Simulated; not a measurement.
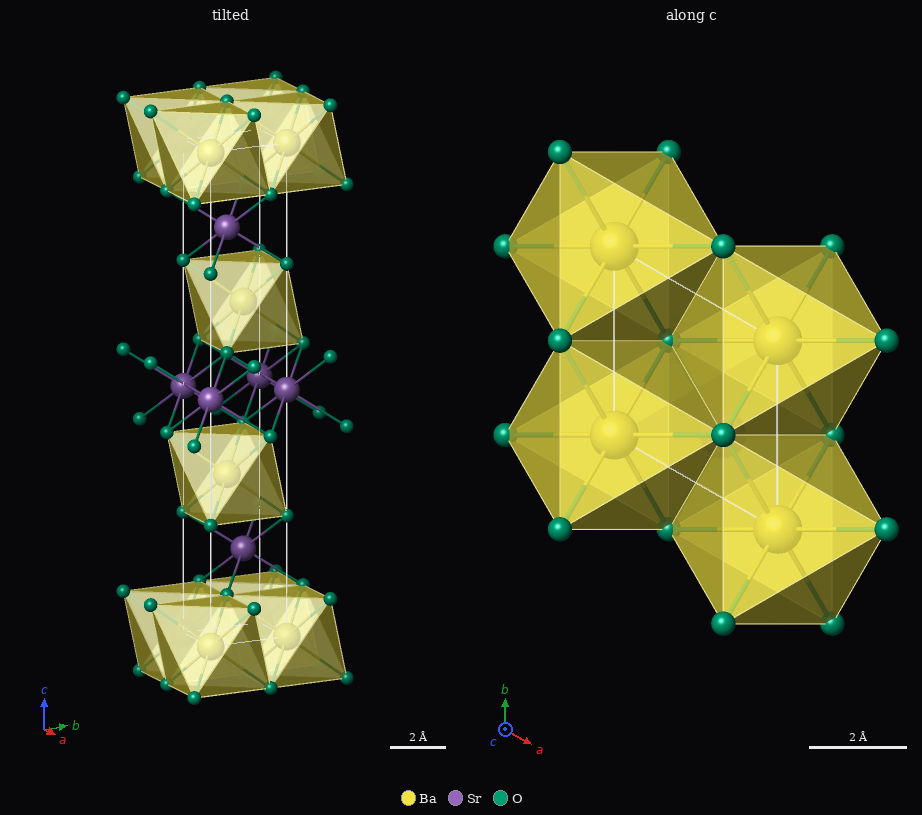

This polyhedral model is shown slightly off an axis and along the c axis. Atoms at the boundary of the conventional unit cell (the box) are drawn once for each face, edge or corner they touch. Some atoms of the next cells are drawn as well.

BaSrO$_{2}$, α-NaFeO₂ type, space group R-3m (No. 166), a = 3.906 Å, b = 3.906 Å, c = 18.128 Å, α = 90.00°, β = 90.00°, γ = 120.00°. The structure comes from a structure listed in the Materials Project. The cell was then strained or its atoms displaced on purpose. It was run through an electronic-structure code as a DFT input.

This one geometry was computed with an electronic-structure code (DFT, plane waves, PAW) at three levels of theory: HSE06, r2SCAN and PBE. It was relaxed with r2SCAN and then strained.

Which level gives the highest pressure at this volume, and what does that say about its equilibrium volume?

Highest: PBE (-1.7 GPa), which points to the largest equilibrium volume. Lowest, with the smallest volume: HSE06 (-3.5 GPa) and r2SCAN (-3.2 GPa). Levels within 0.5 GPa of each other can't be told apart.

How does the band gap change with the level of theory?

PBE: a gap of 2.69 eV, direct; r2SCAN: a gap of 3.08 eV, direct; HSE06: a gap of 4.04 eV, direct.

Collect the results in a table.

| level | cutoff (eV) | k-mesh of the run's cell | gap (eV) | pressure (GPa) |
| --- | --- | --- | --- | --- |
| HSE06 | 420 | 6×6×6 | 4.04 | -3.5 |
| r2SCAN | 500 | 8×8×8 | 3.08 | -3.2 |
| PBE | 420 | 8×8×8 | 2.69 | -1.7 |

Gaps are taken on the k-mesh or band path of each run.

Wall times with 4 atoms in the input: PBE single point, 3.2 s; r2SCAN single point, 7.1 s; HSE06 single point, 4.2 min. They ran on 4 threads of Intel Xeon at 2.7 GHz. Launch command: `dft run input.yaml --threads 4 --pin off --max-ram 4608MiB --backend cpu --events-out ev --progress --plain --runs-dir out`. The times give a sense of scale, and aren't a controlled comparison. The hosts were shared, and the program was a development build.
